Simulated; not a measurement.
# Run report: TiCl₃, single-point calculation (part 1 of 2)

System: TiCl₃ (C2/m, 24 atoms in the cell).
Method: DFT PBE+D3(BJ), scalar-relativistic, plane waves, PAW, spin-polarised.

The structure derives from a Materials Project entry. Figures and captions count atoms from 1; the log counts them from 0 in places.

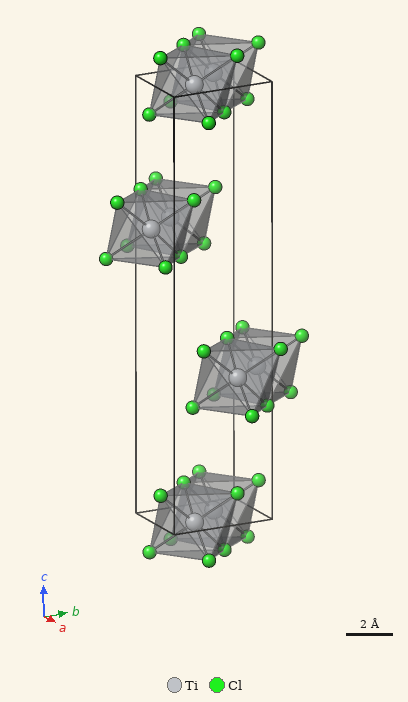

The structure (polyhedral view of the cell of the calculation, seen slightly off an axis; polyhedra are completed across the faces of the cell).

Input file:
```yaml
crystal:
  lattice:
    - [3.065887, -5.271343, 0.0]
    - [3.065887, 5.271343, 0.0]
    - [-0.084653, 0.0, 19.337757]
  atoms:
    - { symbol: Ti, position: [0.341959, 0.022855, 0.66548], spin: 1.0 }
    - { symbol: Ti, position: [0.658041, 0.977145, 0.33452], spin: 1.0 }
    - { symbol: Ti, position: [0.340554, 0.659446, 0.0], spin: 1.0 }
    - { symbol: Ti, position: [0.977145, 0.658041, 0.33452], spin: 1.0 }
    - { symbol: Ti, position: [0.659446, 0.340554, 0.0], spin: 1.0 }
    - { symbol: Ti, position: [0.022855, 0.341959, 0.66548], spin: 1.0 }
    - { symbol: Cl, position: [0.645385, 0.999613, 0.071682] }
    - { symbol: Cl, position: [0.671625, 0.317586, 0.262966] }
    - { symbol: Cl, position: [0.964359, 0.964359, 0.259262] }
    - { symbol: Cl, position: [0.66968, 0.66968, 0.409535] }
    - { symbol: Cl, position: [0.33032, 0.33032, 0.590465] }
    - { symbol: Cl, position: [0.350463, 0.350463, 0.07476] }
    - { symbol: Cl, position: [0.963872, 0.317507, 0.406004] }
    - { symbol: Cl, position: [0.317586, 0.671625, 0.262966] }
    - { symbol: Cl, position: [0.036128, 0.682493, 0.593996] }
    - { symbol: Cl, position: [0.317507, 0.963872, 0.406004] }
    - { symbol: Cl, position: [0.354615, 0.000387, 0.928318] }
    - { symbol: Cl, position: [0.999613, 0.645385, 0.071682] }
    - { symbol: Cl, position: [0.035641, 0.035641, 0.740738] }
    - { symbol: Cl, position: [0.328375, 0.682414, 0.737034] }
    - { symbol: Cl, position: [0.682493, 0.036128, 0.593996] }
    - { symbol: Cl, position: [0.000387, 0.354615, 0.928318] }
    - { symbol: Cl, position: [0.649537, 0.649537, 0.92524] }
    - { symbol: Cl, position: [0.682414, 0.328375, 0.737034] }
basis:
  ecutwfc: 420
kpoints:
  mp_grid: { grid: [4, 4, 1] }
hamiltonian:
  xc: pbe
  dispersion: d3bj
scf:
  occupations: { method: gaussian, width: 0.1 }
  lower_state_search: "off"
output:
  forces: true
  stress: true
  eigenvalues: true
  populations: true
magnetization:
  spin_polarized: true
```

Launched with:
```bash
dft run input.yaml --threads 4 --pin off --max-ram 9216MiB --backend cpu --events-out ev --progress --plain --runs-dir out
```

Output:
```
Engine: dft, x86_64-unknown-linux-gnu
Pseudopotentials: kind: paw
Pseudopotential: Ti, paw, valence charge 12, recommended cutoff 420 eV (normal), Ti.paw
Pseudopotential: Cl, paw, valence charge 7, recommended cutoff 420 eV (normal), Cl.paw
Functional definition: PBE
  parameter kappa = 0.804
  parameter beta = 0.06672455060314922
  exchange = pbe_x(kappa = kappa, mu = beta*pi^2/3)
  correlation = pbe_c(beta = beta)
Crystal: 24 atoms, lattice volume = 625.048 Å³
Basis set: ecut = 420 eV, 12185 PW (Γ), exchange–correlation on 90×90×270 points (8 copies of the dense FFT grid, shifted against one another)
Bands: 126, of which v1, the nominal top of the filled ones, is band 99 counted from 1 (98 counted from 0)
Symmetry: 4 space group operations
Space group: C2/m (ITA 12), of the structure as read, at distance tolerance 8.6e-5 Å
Magnetic group: BNS 12.58 (UNI 65), of the structure as read, at distance tolerance 8.6e-5 Å
k-points: 7 of 16
Non-local potential: Ti, projectors of the file, l = 0: 3, l = 1: 2, l = 2: 3, l = 3: 1
Non-local potential: Cl, projectors of the file, l = 0: 2, l = 1: 2, l = 2: 2
PAW form: soft (Blöchl's): semilocal exchange-correlation on the pseudo side does not see the compensation charge
PAW one-centre angular grid: Ti, 590 points (default); XC on 64 Gauss nodes
PAW one-centre angular grid: Cl, 110 points (default); XC on 64 Gauss nodes
Initial density: superposition of atomic densities (chi_scale 0.1, normalization cell, long waves kept (reshape's long-wave potential 0.16 eV rms))
Starting moments: Σ|m| = 6 μB on 6 of 24 sites
Initial wavefunctions: pseudopotential atomic-orbital guess
Functional: x = pbe(κ = 0.804, μ = 0.2195149727645171), c = pbe(β = 0.06672455060314922)
SCF iter   1: F=—  HF=-34511.318552 eV  |F-HF|=—  |Δ(HF+E_count)|=         —  Δρ=1.06e-1 (↑1.05e-1 ↓1.06e-1)  dr2=5.98e2  dr2_m=2.76e-1  M=2.875 μB ∫|m|=7.625 μB  β_m=0.30  ethr=3.10e-3  ⟨swp⟩=6.5  Hψ=7185  notcnv=0
preconditioner: auto → Kerker (q_TF=auto, 2.253 Å⁻¹)  [metal: Δε(μ)=0.011 eV  Ē_g=6.011 eV  σ=0.100 eV  W_gap=0.06  n_scr=108 (ndim 8)  ℏωp=18.2 eV  f_vac=0.119  D(μ)=31.89/eV (n_scr^D=264)]
spin=Collinear: Kerker preconditioning applied to the charge; magnetization (m = ρ↑ − ρ↓) channel mixes plain (no charge-response kernel on spin).
SCF iter   2: F=—  HF=-34480.114351 eV  |F-HF|=—  |Δ(HF+E_count)|=    3.12e1  Δρ=3.76e-2 (↑3.76e-2 ↓2.43e-2)  dr2=2.47e1  dr2_m=4.69e-1  M=5.906 μB ∫|m|=6.084 μB  β_m=0.30  ethr=3.10e-3  ⟨swp⟩=4.2  Hψ=4153  notcnv=0  defer=141
SCF iter   3: F=—  HF=-34475.783544 eV  |F-HF|=—  |Δ(HF+E_count)|=    4.33e0  Δρ=2.12e-2 (↑2.12e-2 ↓1.53e-2)  dr2=1.08e1  dr2_m=1.68e-1  M=5.998 μB ∫|m|=6.280 μB  β_m=0.30  ethr=3.10e-3  ⟨swp⟩=3.1  Hψ=3659  notcnv=0  defer=189
SCF iter   4: F=—  HF=-34475.323438 eV  |F-HF|=—  |Δ(HF+E_count)|=   4.60e-1  Δρ=2.43e-2 (↑2.43e-2 ↓1.77e-2)  dr2=1.98e1  dr2_m=1.64e-1  M=6.000 μB ∫|m|=6.874 μB  β_m=1.00  ethr=3.10e-3  ⟨swp⟩=3.4  Hψ=3817  notcnv=0  defer=149
SCF iter   5: F=—  HF=-34473.660852 eV  |F-HF|=—  |Δ(HF+E_count)|=    1.66e0  Δρ=1.66e-2 (↑1.66e-2 ↓1.19e-2)  dr2=8.86e0  dr2_m=2.36e-1  M=6.000 μB ∫|m|=6.841 μB  β_m=0.30  ethr=3.10e-3  ⟨swp⟩=3.1  Hψ=2593  notcnv=0  defer=135
SCF iter   6: F=—  HF=-34472.696052 eV  |F-HF|=—  |Δ(HF+E_count)|=   9.65e-1  Δρ=5.72e-3 (↑5.72e-3 ↓3.56e-3)  dr2=6.58e-1  dr2_m=3.98e-2  M=6.000 μB ∫|m|=6.502 μB  β_m=0.30  ethr=3.10e-3  ⟨swp⟩=4.4  Hψ=3400  notcnv=0  defer=134
SCF iter   7: F=—  HF=-34472.906001 eV  |F-HF|=—  |Δ(HF+E_count)|=   2.10e-1  Δρ=8.39e-3 (↑8.39e-3 ↓4.22e-3)  dr2=1.34e0  dr2_m=3.62e-2  M=6.000 μB ∫|m|=6.456 μB  β_m=0.30  ethr=3.32e-4  ⟨swp⟩=3.0  Hψ=3659  notcnv=0  defer=156
Mixer restart at iter 7: flushing history
spin-set hold released at iteration 7 (site moments contracting): the magnetisation degrees of freedom join the quasi-Newton model from the next iteration; the mixer history was flushed
SCF iter   8: F=—  HF=-34472.703853 eV  |F-HF|=—  |Δ(HF+E_count)|=   2.02e-1  Δρ=4.44e-3 (↑4.44e-3 ↓1.84e-3)  dr2=3.70e-1  dr2_m=2.40e-2  M=6.000 μB ∫|m|=6.508 μB  β_m=0.39  ethr=3.32e-4  ⟨swp⟩=3.4  Hψ=2638  notcnv=0  defer=156
SCF iter   9: F=—  HF=-34472.721284 eV  |F-HF|=—  |Δ(HF+E_count)|=   1.74e-2  Δρ=5.60e-3 (↑5.60e-3 ↓1.37e-3)  dr2=1.10e0  dr2_m=3.59e-2  M=6.000 μB ∫|m|=6.540 μB  β_m=0.33  ethr=1.87e-4  ⟨swp⟩=3.0  Hψ=2834  notcnv=0  defer=155  recentre
SCF iter  10: F=—  HF=-34472.717959 eV  |F-HF|=—  |Δ(HF+E_count)|=   3.32e-3  Δρ=2.41e-3 (↑2.41e-3 ↓1.13e-3)  dr2=1.83e-1  dr2_m=8.89e-3  M=6.000 μB ∫|m|=6.539 μB  β_m=0.46  ethr=1.87e-4  ⟨swp⟩=3.1  Hψ=2381  notcnv=0  defer=155
SCF iter  11: F=—  HF=-34472.760118 eV  |F-HF|=—  |Δ(HF+E_count)|=   4.22e-2  Δρ=1.04e-3 (↑1.04e-3 ↓5.49e-4)  dr2=4.12e-2  dr2_m=1.05e-3  M=6.000 μB ∫|m|=6.534 μB  β_m=0.83  ethr=9.24e-5  ⟨swp⟩=3.1  Hψ=2500  notcnv=0  defer=155
SCF iter  12: F=—  HF=-34472.768430 eV  |F-HF|=—  |Δ(HF+E_count)|=   8.31e-3  Δρ=8.43e-4 (↑8.43e-4 ↓2.78e-4)  dr2=2.95e-2  dr2_m=6.56e-4  M=6.000 μB ∫|m|=6.541 μB  β_m=0.80  ethr=2.08e-5  ⟨swp⟩=2.3  Hψ=2694  notcnv=0  defer=149
SCF iter  13: F=—  HF=-34472.767735 eV  |F-HF|=—  |Δ(HF+E_count)|=   6.95e-4  Δρ=1.93e-4 (↑1.93e-4 ↓1.05e-4)  dr2=2.04e-3  dr2_m=2.81e-5  M=6.000 μB ∫|m|=6.536 μB  β_m=0.87  ethr=1.49e-5  ⟨swp⟩=1.2  Hψ=1719  notcnv=0  defer=144
SCF iter  14: F=—  HF=-34472.767753 eV  |F-HF|=—  |Δ(HF+E_count)|=   1.78e-5  Δρ=1.71e-4 (↑1.71e-4 ↓3.11e-5)  dr2=1.16e-3  dr2_m=3.64e-5  M=6.000 μB ∫|m|=6.535 μB  β_m=0.93  ethr=1.03e-6  ⟨swp⟩=2.1  Hψ=2137  notcnv=0  defer=144
SCF iter  15: F=—  HF=-34472.767816 eV  |F-HF|=—  |Δ(HF+E_count)|=   6.33e-5  Δρ=1.80e-4 (↑1.80e-4 ↓1.82e-5)  dr2=1.27e-3  dr2_m=4.11e-5  M=6.000 μB ∫|m|=6.534 μB  β_m=0.74  ethr=5.85e-7  ⟨swp⟩=1.0  Hψ=1620  notcnv=0  defer=144
SCF iter  16: F=—  HF=-34472.767788 eV  |F-HF|=—  |Δ(HF+E_count)|=   2.86e-5  Δρ=1.03e-4 (↑1.03e-4 ↓8.54e-6)  dr2=4.71e-4  dr2_m=1.37e-5  M=6.000 μB ∫|m|=6.535 μB  β_m=0.48  ethr=5.85e-7  ⟨swp⟩=1.0  Hψ=1620  notcnv=0  defer=144
SCF iter  17: F=—  HF=-34472.767783 eV  |F-HF|=—  |Δ(HF+E_count)|=   5.14e-6  Δρ=3.43e-5 (↑3.43e-5 ↓5.46e-6)  dr2=7.82e-5  dr2_m=1.53e-6  M=6.000 μB ∫|m|=6.535 μB  β_m=0.40  ethr=2.38e-7  ⟨swp⟩=1.0  Hψ=1620  notcnv=0  defer=144
SCF iter  18: F=—  HF=-34472.767963 eV  |F-HF|=—  |Δ(HF+E_count)|=   1.80e-4  Δρ=1.32e-5 (↑1.32e-5 ↓7.07e-6)  dr2=1.33e-5  dr2_m=2.96e-7  M=6.000 μB ∫|m|=6.535 μB  β_m=0.50  ethr=3.95e-8  ⟨swp⟩=1.1  Hψ=1703  notcnv=0  defer=144
SCF iter  19: F=—  HF=-34472.767963 eV  |F-HF|=—  |Δ(HF+E_count)|=   6.06e-8  Δρ=7.03e-6 (↑7.03e-6 ↓4.74e-6)  dr2=2.60e-6  dr2_m=8.90e-8  M=6.000 μB ∫|m|=6.535 μB  β_m=0.75  ethr=6.72e-9  ⟨swp⟩=1.0  Hψ=1620  notcnv=0  defer=144
SCF iter  20: F=—  HF=-34472.767963 eV  |F-HF|=—  |Δ(HF+E_count)|=   4.33e-7  Δρ=7.65e-6 (↑7.65e-6 ↓1.38e-6)  dr2=3.01e-6  dr2_m=7.47e-8  M=6.000 μB ∫|m|=6.535 μB  β_m=0.75  ethr=1.31e-9  ⟨swp⟩=2.3  Hψ=2547  notcnv=0  defer=144
SCF iter  21: F=—  HF=-34472.767963 eV  |F-HF|=—  |Δ(HF+E_count)|=   3.23e-8  Δρ=1.07e-6 (↑1.07e-6 ↓8.12e-7)  dr2=1.30e-7  dr2_m=1.12e-9  M=6.000 μB ∫|m|=6.535 μB  β_m=0.87  ethr=1.31e-9  ⟨swp⟩=1.0  Hψ=1620  notcnv=0  defer=144
iter 22 met the thresholds in force, and the SCF goes on: an eigenvalue changes by 1.10 meV, over its tolerance of 0.50 meV (output.eigenvalues, Limitations)
SCF iter  22: F=-34472.767963 eV  HF=-34472.767963 eV  |F-HF|=5.21e-8  |Δ(HF+E_count)|=   1.97e-8  Δρ=1.14e-6 (↑1.14e-6 ↓3.98e-7)  dr2=6.62e-8  dr2_m=1.38e-9  M=6.000 μB ∫|m|=6.535 μB  β_m=0.94  ethr=5.05e-11  ⟨swp⟩=10.1  Hψ=6439  notcnv=0
iter 23 met the thresholds in force, and the SCF goes on: an eigenvalue changes by 0.61 meV, over its tolerance of 0.50 meV (output.eigenvalues, Limitations)
SCF iter  23: F=-34472.767963 eV  HF=-34472.767963 eV  |F-HF|=1.66e-8  |Δ(HF+E_count)|=   5.97e-9  Δρ=9.46e-7 (↑9.46e-7 ↓1.46e-7)  dr2=1.89e-8  dr2_m=1.19e-9  M=6.000 μB ∫|m|=6.535 μB  β_m=1.00  ethr=3.34e-11  ⟨swp⟩=2.0  Hψ=3820  notcnv=0
Mixer restart at iter 23: flushing history
SCF iter  24: F=-34472.767924 eV  HF=-34472.767964 eV  |F-HF|=4.04e-5  |Δ(HF+E_count)|=   7.75e-7  Δρ=3.30e-5 (↑3.30e-5 ↓1.75e-6)  dr2=4.18e-5  dr2_m=1.44e-6  M=6.000 μB ∫|m|=6.535 μB  β_m=1.00  ethr=9.55e-12  ⟨swp⟩=2.6  Hψ=3413  notcnv=0  κ⁻¹=1.0e0(r=1)
SCF iter  25: F=-34472.767963 eV  HF=-34472.767963 eV  |F-HF|=5.74e-8  |Δ(HF+E_count)|=   7.71e-7  Δρ=8.59e-7 (↑8.59e-7 ↓4.41e-7)  dr2=5.95e-8  dr2_m=1.50e-9  M=6.000 μB ∫|m|=6.535 μB  ethr=9.55e-12  ⟨swp⟩=2.0  Hψ=5208  notcnv=0
SCF 1 converged in 25 iterations: F = -34472.767963 eV  dr2 = 5.95e-8
  greatest PAW one-centre occupation: 0.999 electrons in one spin orbital (limit 2), on the Ti atom at site 5 (counted from 0), in its partial waves of l = 0
SCF converged after 25 iterations
an eigenvalue changed by more than its tolerance at an iteration that met the thresholds in force, so the SCF went on 2 times, its first undamped step at iteration 23: the last check found none over its tolerance
Magnetization: 6.0000 μB (102.0000 up, 96.0000 down)
Absolute magnetization: 6.5279 μB (∫|ρ↑−ρ↓|, with the PAW one-centre terms)
Spin contamination: 0.0408 ħ² per cell (⟨S²⟩ above its minimum at these occupations)
Per-site moments (μB) at R_I (Å): [(0.766586722221482, 0.9906819942702615), (0.7665867222214819, 0.9906819942702615), (0.7667026342056359, 0.9906999032220023), (0.7665867222214814, 0.9906819942702615), (0.766702634205636, 0.9906999032220023), (0.7665867222214814, 0.9906819942702615), (-0.002190625855802206, 0.9970790403812743), (-0.0021967055074397814, 0.9974393119195789), (-0.001286418713185056, 0.9907588506879782), (-0.001208482779007695, 0.9906819942702615), (-0.0012084827790075992, 0.9906819942702615), (-0.0012428101005557642, 0.9906999032220023), (-0.0022580717719548477, 0.9972805693005876), (-0.0021967055074396916, 0.9974393119195789), (-0.0022580717719543437, 0.9972805693005878), (-0.0022580717719548195, 0.9972805693005876), (-0.0021906258558020133, 0.9970790403812739), (-0.0021906258558021838, 0.9970790403812743), (-0.0012864187131850818, 0.9907588506879788), (-0.002196705507440247, 0.9974393119195785), (-0.002258071771954271, 0.9972805693005878), (-0.002190625855801937, 0.9970790403812739), (-0.0012428101005556105, 0.9906999032220026), (-0.0021967055074402016, 0.9974393119195785)]
Free energy (F): -34472.767963 eV
Harris-Foulkes:  -34472.767963 eV  (|F-HF|=5.74e-8)
Internal energy: -34472.705377 eV  (E = F + TS)
E sigma→0 (E₀):  -34472.736670 eV
Entropy (-TS):   -0.062586 eV (-2.608 meV/atom)
Fermi energy:    4.402354 eV
--- Per-component energies (eV) ---
  E_band       = -2108.038715
  E_kinetic    = 4519.412501
  E_local      = -15762.535632  (includes V_loc(G=0)·N_el)
  E_nonlocal   = 560.188891
  E_hartree    = 6229.011429
  E_xc         = -2508.997881
  E_vxc        = -2922.438307  (∫ρ·V_xc dr)
  E_paw        = -18148.504150  (= ΣΔE_a)
  E_vpaw       = -960.689129  (= ΣTr[D̂ρ^β])
  E_aug_tail   = 0.002388  (compensation charges beyond the density's cutoff)
  E_ewald      = -9356.080996
  E_disp       = -5.201927  (pairwise vdW)
  E_smearing   = -0.062586  (= −TS)
  E_closure    = -0.000000  (closes the sum)
  Σ components = -34472.767963   (vs F -34472.767963, Δ=0.00e0)
```

Timing: the PBE+D3(BJ) single point behind this (24 atoms in its input) took 2.9 min of wall time on 4 threads of Intel Xeon at 2.5 GHz (Skylake/Cascade Lake), with a peak memory of 2.4 GiB. The host was shared, and the program was a development build.
